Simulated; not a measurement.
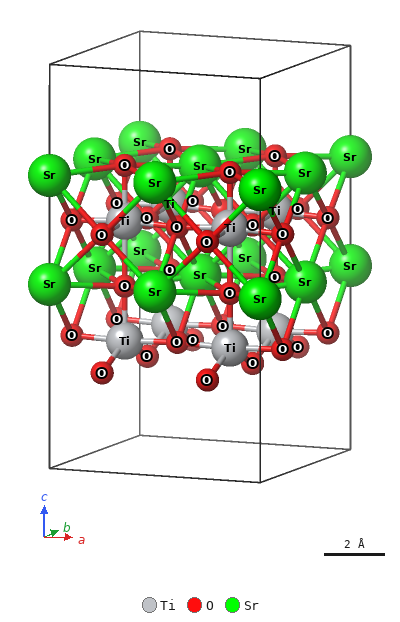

**Figure 1.** The structure as given in the input (ball-and-stick view of the 2 × 2 repeat of the cell, with the vacuum cut short, seen slightly off an axis).

**Single-point calculation, with input and output: SrTiO₃**

The run: single-point calculation of SrTiO₃ (slab, 10 atoms in the cell). Method and program: DFT PBE, scalar-relativistic, plane waves, PAW, no spin polarisation.

The structure derives from an entry of the Crystallography Open Database. It belongs to a series of runs on one base structure; here: the film alone at its places in the stack. Figures and captions count atoms from 1; the log counts them from 0 in places.

Log:
```
Engine: dft, x86_64-unknown-linux-gnu
Pseudopotentials: kind: paw
Pseudopotential: Ti, paw, valence charge 12, recommended cutoff 420 eV (normal), Ti.paw
Pseudopotential: O, paw, valence charge 6, recommended cutoff 420 eV (normal), O.paw
Pseudopotential: Sr, paw, valence charge 10, recommended cutoff 420 eV (normal), Sr.paw
Functional definition: PBE
  parameter kappa = 0.804
  parameter beta = 0.06672455060314922
  exchange = pbe_x(kappa = kappa, mu = beta*pi^2/3)
  correlation = pbe_c(beta = beta)
Crystal: 10 atoms, lattice volume = 433.091 Å³
Basis set: ecut = 420 eV, 8529 PW (Γ), exchange–correlation on 54×54×400 points (8 copies of the dense FFT grid, shifted against one another)
Bands: 50, of which v1, the nominal top of the filled ones, is band 40 counted from 1 (39 counted from 0)
Symmetry: 4 space group operations
Space group: Pmm2 (ITA 25), of the structure as read, at distance tolerance 7.6e-5 Å
k-points: 16 of 49
Non-local potential: Ti, projectors of the file, l = 0: 3, l = 1: 2, l = 2: 3, l = 3: 1
Non-local potential: O, projectors of the file, l = 0: 2, l = 1: 2, l = 2: 1
Non-local potential: Sr, projectors of the file, l = 0: 3, l = 1: 2, l = 2: 2
PAW form: soft (Blöchl's): semilocal exchange-correlation on the pseudo side does not see the compensation charge
PAW one-centre angular grid: Ti, 590 points (default); XC on 64 Gauss nodes
PAW one-centre angular grid: O, 110 points (default); XC on 64 Gauss nodes
PAW one-centre angular grid: Sr, 110 points (default); XC on 64 Gauss nodes
Initial density: superposition of atomic densities (neutral atoms: chi_scale 0, normalization atom), corrected by the library's trained network
Initial wavefunctions: pseudopotential atomic-orbital guess
Functional: x = pbe(κ = 0.804, μ = 0.2195149727645171), c = pbe(β = 0.06672455060314922)
SCF iter   1: F=—  HF=-15505.742260 eV  |F-HF|=—  |Δ(HF+E_count)|=         —  Δρ=2.87e-3  dr2=4.57e-2  ethr=1.77e-3  p=0.484 e·Å  D=2.02e-1 V/Å  ΔV_dip=-5.86 eV  dr2_dipole=9.08e-3  V_vac-E_F(+/−)=1.40/7.26 eV  ⟨swp⟩=13.8  Hψ=5190  notcnv=0  defer=6
efield: sawtooth ramp at fractional position 0.1148 (placed from the atoms, in the widest stretch of the axis that holds none; the zero of the levels goes with the place), width 0.0400; the density the first Hamiltonian is built on has a dipole p = 0.484 e·Å; the dipole correction subtracts the counter field D = 2.02e-1 V/Å, which shifts the + side's vacuum level by -5.86 eV against the − side's; the planar-averaged density in the ramp window peaks in size at 3.7e-6 e/Å³
preconditioner: auto → LDOS  [metal: Δε(μ)=0.048 eV  Ē_g=11.491 eV  σ=0.050 eV  W_gap=0.49  n_scr=62 (ndim 8)  ℏωp=13.8 eV  f_vac=0.672  D(μ)=2.63/eV (n_scr^D=8)  β→1.0]
SCF iter   2: F=—  HF=-15505.749777 eV  |F-HF|=—  |Δ(HF+E_count)|=   7.52e-3  Δρ=2.72e-3  dr2=5.69e-2  ethr=5.71e-5  p=0.493 e·Å  D=2.06e-1 V/Å  ΔV_dip=-5.97 eV  dr2_dipole=7.63e-3  V_vac-E_F(+/−)=1.36/7.33 eV  ⟨swp⟩=3.4  Hψ=1740  notcnv=0  defer=86
SCF iter   3: F=—  HF=-15505.754288 eV  |F-HF|=—  |Δ(HF+E_count)|=   4.51e-3  Δρ=3.60e-3  dr2=7.06e-2  ethr=5.71e-5  p=0.492 e·Å  D=2.06e-1 V/Å  ΔV_dip=-5.95 eV  dr2_dipole=2.03e-3  V_vac-E_F(+/−)=1.34/7.29 eV  ⟨swp⟩=2.4  Hψ=1336  notcnv=0  defer=86
SCF iter   4: F=—  HF=-15505.746143 eV  |F-HF|=—  |Δ(HF+E_count)|=   8.14e-3  Δρ=1.86e-3  dr2=1.91e-2  ethr=5.71e-5  p=0.490 e·Å  D=2.05e-1 V/Å  ΔV_dip=-5.93 eV  dr2_dipole=1.22e-3  V_vac-E_F(+/−)=1.37/7.30 eV  ⟨swp⟩=2.1  Hψ=959  notcnv=0  defer=84
SCF iter   5: F=—  HF=-15505.745096 eV  |F-HF|=—  |Δ(HF+E_count)|=   1.05e-3  Δρ=1.41e-3  dr2=1.04e-2  ethr=2.39e-5  p=0.485 e·Å  D=2.03e-1 V/Å  ΔV_dip=-5.87 eV  dr2_dipole=7.55e-6  V_vac-E_F(+/−)=1.42/7.28 eV  ⟨swp⟩=2.1  Hψ=1250  notcnv=0  defer=78
SCF iter   6: F=—  HF=-15505.743473 eV  |F-HF|=—  |Δ(HF+E_count)|=   1.62e-3  Δρ=2.26e-4  dr2=2.57e-4  ethr=1.30e-5  p=0.486 e·Å  D=2.03e-1 V/Å  ΔV_dip=-5.87 eV  dr2_dipole=1.96e-5  V_vac-E_F(+/−)=1.42/7.29 eV  ⟨swp⟩=2.0  Hψ=1098  notcnv=0  defer=72
SCF iter   7: F=—  HF=-15505.743537 eV  |F-HF|=—  |Δ(HF+E_count)|=   6.38e-5  Δρ=1.27e-4  dr2=7.54e-5  ethr=3.21e-7  p=0.486 e·Å  D=2.03e-1 V/Å  ΔV_dip=-5.87 eV  dr2_dipole=1.55e-5  V_vac-E_F(+/−)=1.42/7.29 eV  ⟨swp⟩=2.8  Hψ=1308  notcnv=0  defer=72
SCF iter   8: F=—  HF=-15505.742650 eV  |F-HF|=—  |Δ(HF+E_count)|=   8.87e-4  Δρ=8.22e-5  dr2=4.27e-5  ethr=9.43e-8  p=0.486 e·Å  D=2.03e-1 V/Å  ΔV_dip=-5.88 eV  dr2_dipole=1.60e-8  V_vac-E_F(+/−)=1.41/7.29 eV  ⟨swp⟩=2.1  Hψ=1330  notcnv=0  defer=72
SCF iter   9: F=—  HF=-15505.742652 eV  |F-HF|=—  |Δ(HF+E_count)|=   1.68e-6  Δρ=4.17e-5  dr2=1.02e-5  ethr=5.34e-8  p=0.486 e·Å  D=2.03e-1 V/Å  ΔV_dip=-5.88 eV  dr2_dipole=1.44e-7  V_vac-E_F(+/−)=1.41/7.29 eV  ⟨swp⟩=2.0  Hψ=960  notcnv=0  defer=68
SCF iter  10: F=—  HF=-15505.742659 eV  |F-HF|=—  |Δ(HF+E_count)|=   7.82e-6  Δρ=1.85e-5  dr2=1.65e-6  ethr=1.27e-8  p=0.487 e·Å  D=2.03e-1 V/Å  ΔV_dip=-5.89 eV  dr2_dipole=4.25e-8  V_vac-E_F(+/−)=1.41/7.29 eV  ⟨swp⟩=2.2  Hψ=1138  notcnv=0  defer=68
SCF iter  11: F=—  HF=-15505.742664 eV  |F-HF|=—  |Δ(HF+E_count)|=   4.37e-6  Δρ=5.28e-6  dr2=1.65e-7  ethr=2.06e-9  p=0.487 e·Å  D=2.03e-1 V/Å  ΔV_dip=-5.89 eV  dr2_dipole=6.94e-8  V_vac-E_F(+/−)=1.40/7.29 eV  ⟨swp⟩=2.1  Hψ=1142  notcnv=0  defer=68
SCF iter  12: F=-15505.742666 eV  HF=-15505.742665 eV  |F-HF|=2.09e-7  |Δ(HF+E_count)|=   1.65e-6  Δρ=3.28e-6  dr2=8.67e-8  ethr=1.25e-10  p=0.487 e·Å  D=2.03e-1 V/Å  ΔV_dip=-5.89 eV  dr2_dipole=2.27e-8  V_vac-E_F(+/−)=1.40/7.29 eV  ⟨swp⟩=24.1  Hψ=8355  notcnv=0
SCF 1 converged in 12 iterations: F = -15505.742666 eV  dr2 = 8.67e-8
  greatest PAW one-centre occupation: 0.999 electrons in one spin orbital (limit 2), on the Ti atom at site 5 (counted from 0), in its partial waves of l = 0
```

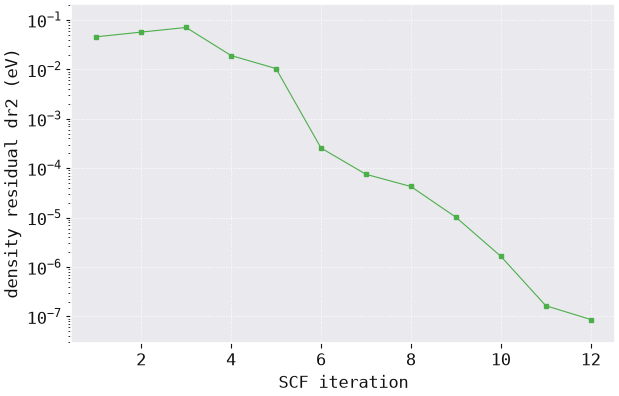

**Figure 2.** Convergence of the self-consistent field: density residual dr2 against the SCF iteration. The residual falls almost steadily, with no more than small rises.

```
WARN: The output density's exchange-correlation potential varies sharply where the density is thin. Do not read a vacuum level from v_tot or v_xc, or from such a field of the output density. On a cell that repeats whose density bears no net charge and no dipole along the vacuum's axis use v_es (v_loc + v_h of the components); under efield.dipole_correction with no amplitude use v_es + v_field, which holds any external_charges[].barrier, or the levels of the report's work_function block, which leave it out; under a non-zero efield.amplitude the vacuum is tilted and has no level; on a cell that repeats and bears such a dipole with no correction it is tilted too, and efield.dipole_correction with no amplitude gives each side of its ramp a level where efield: is served; in a cell that repeats whose density bears a net charge (total_charge, or a fill off its count) it is curved and has none; of a slab under crystal.periodic whose density bears no net charge use v_es, which has a level on each side, short of where the two are joined; of another it falls or rises all the way out and has none; of a slab beside external_charges read slab_vacuum_level instead, which it has where they leave it neutral. The grid or the basis barely resolves most such structure, and the values can differ between equally converged runs; as a rule a tighter scf.convergence.dr2_threshold does not remove it. Where the density itself ripples (under the LDA too) a higher basis.ecutwfc lessens it. The files hold the spikes' plane waves up to the density's cutoff. Files: v_tot_of_output_density and the like, and their columns of v_z.tsv (output.write_potential); v_xc_of_output_density and the like, and their columns of v_comp_z.tsv (output.write_potential_components). Measured: with its Gaussian average of σ = 0.25 Å subtracted twice, the exchange-correlation potential is over 0.1 eV at 112 of the grid points where the equally averaged density (valence and model cores) is under 1e-3 e/Å³, and 0.148 eV at the most among them, at an averaged density of 6.8e-4 e/Å³. The input density's (outcome.potential() and, of a run that writes arrays, v_tot and v_xc) is over 0.1 eV, so measured, at 1024 points of its own thin density, 0.480 eV at the most. See output.write_potential in the manual, Limitations
SCF converged after 12 iterations
Free energy (F): -15505.742666 eV
Harris-Foulkes:  -15505.742665 eV  (|F-HF|=2.09e-7)
Internal energy: -15505.738849 eV  (E = F + TS)
E sigma→0 (E₀):  -15505.740758 eV
Entropy (-TS):   -0.003816 eV (-0.382 meV/atom)
Fermi energy:    0.087256 eV
Dipole field:    D = 0.203568 V/Å  (p = 0.487222 e·Å, saw-weighted, corrected)
Work function:   Φ+ = 1.4004 eV   Φ− = 7.2940 eV
Levels:          The Fermi level and band energies are counted from a zero that moves with the ramp; work functions are not
--- Per-component energies (eV) ---
  E_band       = -1333.411307
  E_kinetic    = 2082.752023
  E_local      = -102765.648091  (includes V_loc(G=0)·N_el)
  E_nonlocal   = 697.487630
  E_hartree    = 50209.880272
  E_xc         = -988.178141
  E_vxc        = -1137.889938  (∫ρ·V_xc dr)
  E_paw        = -8426.421573  (= ΣΔE_a)
  E_vpaw       = -627.666293  (= ΣTr[D̂ρ^β])
  E_aug_tail   = 0.014866  (compensation charges beyond the density's cutoff)
  E_efield     = 0.049591  (sawtooth field / dipole correction)
  E_vefield    = -2.164815  (∫n·V_field dr)
  E_ewald      = 43684.324571
  E_smearing   = -0.003816  (= −TS)
  E_closure    = -0.000000  (closes the sum)
  Σ components = -15505.742666   (vs F -15505.742666, Δ=0.00e0)
--- Forces (eV/Å), atoms counted from 1 ---
  atom   1  Ti    -0.00000000     0.00000000    -3.40417987
  atom   2  O      0.00000000     0.00000000     0.57643149
  atom   3  O      0.00000000     0.00000000     2.77171984
  atom   4  Sr    -0.00000000     0.00000000    -1.60715756
  atom   5  O      0.00000000     0.00000000     1.71298466
  atom   6  Ti    -0.00000000     0.00000000    -1.10015423
  atom   7  O      0.00000000     0.00000000     0.39875998
  atom   8  O      0.00000000     0.00000000     0.63731585
  atom   9  Sr    -0.00000000     0.00000000    -0.17733223
  atom  10  O      0.00000000     0.00000000     0.19173001
  max |Σ_I F_I| component: 1.18e-4 eV/Å
--- Stress (GPa, compression-positive) ---
        0.618715       0.000000      -0.000000
        0.000000      -3.214775       0.000000
       -0.000000       0.000000      -0.991373
  P = ⅓ Tr σ = -1.1958 GPa (-11.958 kbar)
--- Band table (eV; the first three rows and the last of 16) ---
  k-point 0: bands = ["-58.4720", "-56.9462", "-36.1298", "-34.8010", "-34.7628", "-34.7530", "-34.3771", "-33.3579", "-33.1301", "-33.0435", "-20.2267", "-19.0693", "-18.5297", "-18.0293", "-18.0144", "-17.9068", "-17.8646", "-17.0365", "-16.3853", "-16.3082", "-16.0130", "-15.5847", "-5.4087", "-5.3644", "-5.3184", "-4.8908", "-4.3726", "-4.0946", "-4.0810", "-3.6432", "-3.5702", "-3.5509", "-3.0331", "-3.0233", "-2.3516", "-2.0792", "-1.7952", "-1.4210", "-1.1837", "-0.3436", "-0.1521", "0.0586", "0.5402", "0.6818", "1.4039", "1.8658", "2.2262", "2.4254", "2.5196", "2.5209"]
  k-point 1: bands = ["-58.4717", "-56.9459", "-36.1259", "-34.8021", "-34.7773", "-34.7523", "-34.3721", "-33.3579", "-33.1298", "-33.0509", "-20.1500", "-19.0962", "-18.7093", "-18.0204", "-18.0161", "-17.8954", "-17.7367", "-17.0065", "-16.3752", "-16.2150", "-16.0357", "-15.5508", "-5.6556", "-5.5169", "-5.3186", "-4.9375", "-4.6890", "-4.2250", "-3.9628", "-3.8259", "-3.7675", "-3.4346", "-3.2784", "-3.1587", "-2.4175", "-1.9729", "-1.7780", "-1.6116", "-0.9487", "-0.3168", "0.0672", "0.2414", "0.5608", "0.6843", "1.6086", "1.9714", "2.5300", "2.5918", "2.6747", "2.8194"]
  k-point 2: bands = ["-58.4710", "-56.9454", "-36.1172", "-34.8189", "-34.7948", "-34.7507", "-34.3612", "-33.3578", "-33.1291", "-33.0673", "-20.0150", "-19.2058", "-18.7982", "-18.1876", "-18.0001", "-17.9299", "-17.3992", "-16.9282", "-16.3522", "-16.2000", "-15.9377", "-15.4754", "-6.2649", "-5.9237", "-5.3111", "-5.0516", "-4.8412", "-4.5569", "-4.2808", "-4.1375", "-4.1108", "-3.6420", "-3.3493", "-3.1422", "-2.5357", "-1.8826", "-1.7409", "-1.7084", "-0.6705", "-0.6563", "0.6034", "0.7638", "0.8891", "1.0507", "2.1575", "2.1967", "2.7089", "2.7343", "2.7486", "3.2047"]
  k-point 15: bands = ["-58.4689", "-56.9437", "-36.0860", "-34.8401", "-34.8318", "-34.7928", "-34.3382", "-33.3546", "-33.1978", "-33.0786", "-19.2657", "-19.1513", "-18.5332", "-18.2469", "-17.9840", "-17.9014", "-17.6959", "-16.7191", "-16.4658", "-16.3642", "-15.8380", "-15.3952", "-6.9685", "-6.7208", "-6.5672", "-5.6990", "-5.6160", "-4.9657", "-4.5169", "-3.9862", "-3.9208", "-3.7683", "-3.4890", "-3.4068", "-3.2751", "-2.8178", "-2.4559", "-1.3963", "-0.7755", "0.1687", "1.5989", "1.7457", "2.0330", "2.4082", "2.8283", "3.0626", "3.3176", "3.5192", "3.7185", "3.7945"]
```

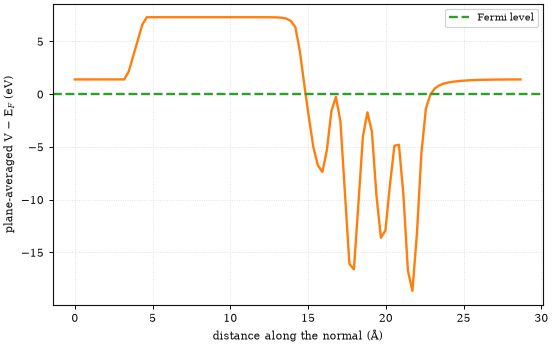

**Figure 3.** Plane average of the electrostatic potential energy of an electron across the cell, from the Fermi level. The vacuum level lies 1.40 eV above the Fermi level on the upper side and 7.29 eV on the lower.

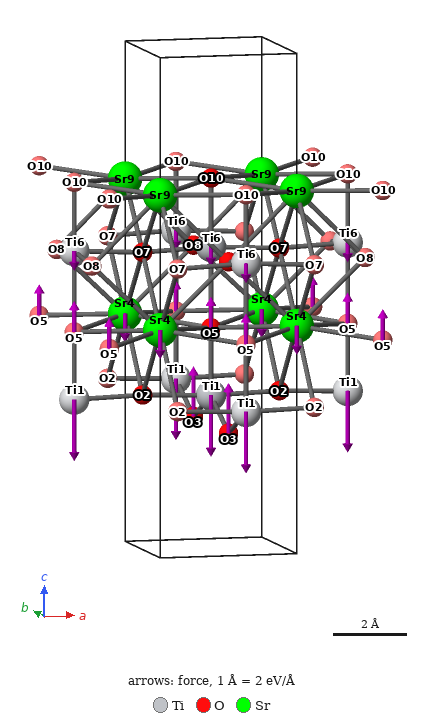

**Figure 4.** Forces on the atoms as pink arrows (ball-and-stick view of the cell of the calculation, with the vacuum cut short, seen slightly off an axis; neighbours outside the cell are drawn fainter; atoms are numbered from 1 in the order of the input); the smallest are left out. The largest act on Ti1 (3.40 eV/Å); O3 (2.77 eV/Å); O5 (1.71 eV/Å); Sr4 (1.61 eV/Å), among others. The geometry is not a stationary point of this energy.

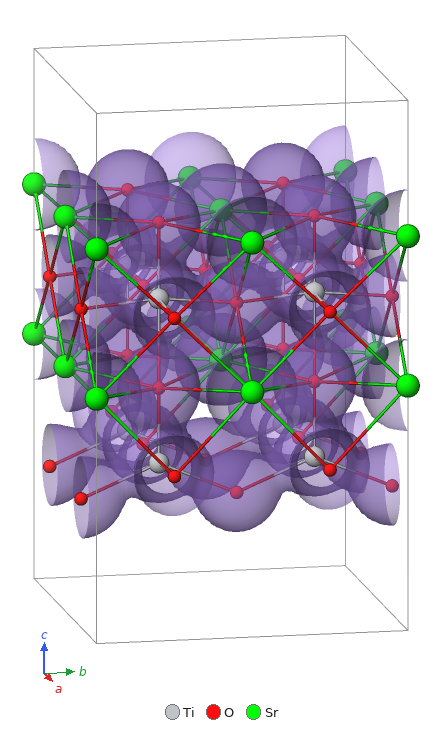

**Figure 5.** Isosurface of the valence charge density (pseudo) at 0.3 e/Å³ (purple), seen slightly off an axis. Sticks mark near contacts. At this value the density is joined into sheets; it holds about 85 % of the electrons treated as valence (semicore included). It is pinched off along the Sr–O (2.65 Å) contacts. On the grid the lowest density along these lines, outside the cores, is 0.89 e/Å³ (Ti–O, 1.87 Å), 0.19 e/Å³ (Sr–O, 2.65 Å), 0.74 e/Å³ (Ti–O, 1.93 Å) and 0.52 e/Å³ (Ti–O, 2.10 Å). The fields are those of the smooth PAW valence density.

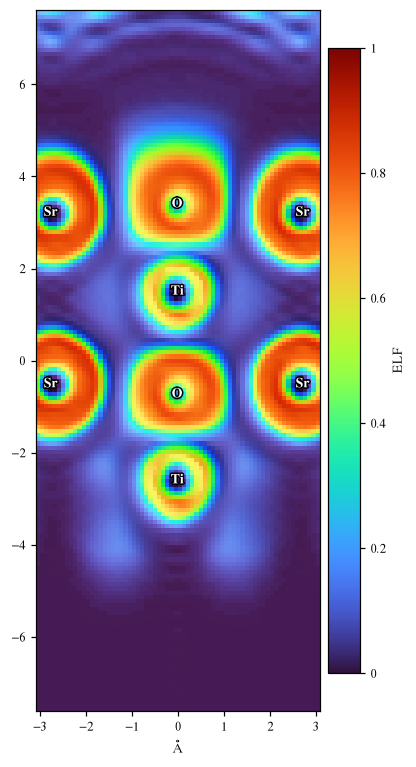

**Figure 6.** ELF on the (11̄0) plane of the calculation cell, a cut from vacuum to vacuum. Atoms in the plane: Ti, Sr and O. Ti–O (1.87 Å): the ELF is about 0.25 at the midpoint (a polar contact without a shared pair, in a metal). The strong features right at Ti and Sr lie inside the PAW spheres (semicore, d or f shells) and say nothing about bonding.

The run was set up as follows.

The input:
```yaml
crystal:
  lattice:
    - [3.8677060746, 0.0, 0.0]
    - [0.0, 3.8677060746, 0.0]
    - [0.0, 0.0, 28.9516081968]
  atoms:
    - { symbol: Ti, position: [0.5, 0.5, 0.5452919477] }
    - { symbol: O, position: [0.0, 0.5, 0.5475932435] }
    - { symbol: O, position: [0.5, 0.0, 0.5171353522] }
    - { symbol: Sr, position: [0.0, 0.0, 0.617367299] }
    - { symbol: O, position: [0.5, 0.5, 0.609726288] }
    - { symbol: Ti, position: [0.5, 0.5, 0.6868331881] }
    - { symbol: O, position: [0.0, 0.5, 0.6836247602] }
    - { symbol: O, position: [0.5, 0.0, 0.6804937062] }
    - { symbol: Sr, position: [0.0, 0.0, 0.7460296188] }
    - { symbol: O, position: [0.5, 0.5, 0.7523927213] }
basis:
  ecutwfc: 420
kpoints:
  mp_grid: { grid: [7, 7, 1] }
hamiltonian:
  xc: pbe
scf:
  occupations: { method: gaussian, width: 0.05 }
output:
  forces: true
  stress: true
  eigenvalues: true
  write_density: true
  write_potential: true
  elf: true
  volumetric_format: npy
efield:
  axis: 3
  dipole_correction: true
  ramp_width: 0.04
```

Launch command:
```bash
dft run input.yaml --threads 4 --pin off --max-ram 10240MiB --backend cpu --events-out ev --progress --plain --runs-dir out
```

Results in brief:

- outcome: converged
- electrons treated: 80
- free energy: −15505.7427 eV
- work function, top face: 1.40 eV
- work function, bottom face: 7.29 eV
- Fermi energy: 0.087 eV
- gap on the k-point mesh: none (metallic)
- work function (upper face): 1.40 eV
- largest force (length of the vector): 3.404 eV/Å
- hardware: 4 threads of Intel Xeon @ 2.70GHz, 189 GiB of memory available, shared host
- wall time: 24 s (CPU time 87 s)
- peak memory: 0.99 GiB

Warnings of the run: the exchange-correlation potential is rough where the density is thin.
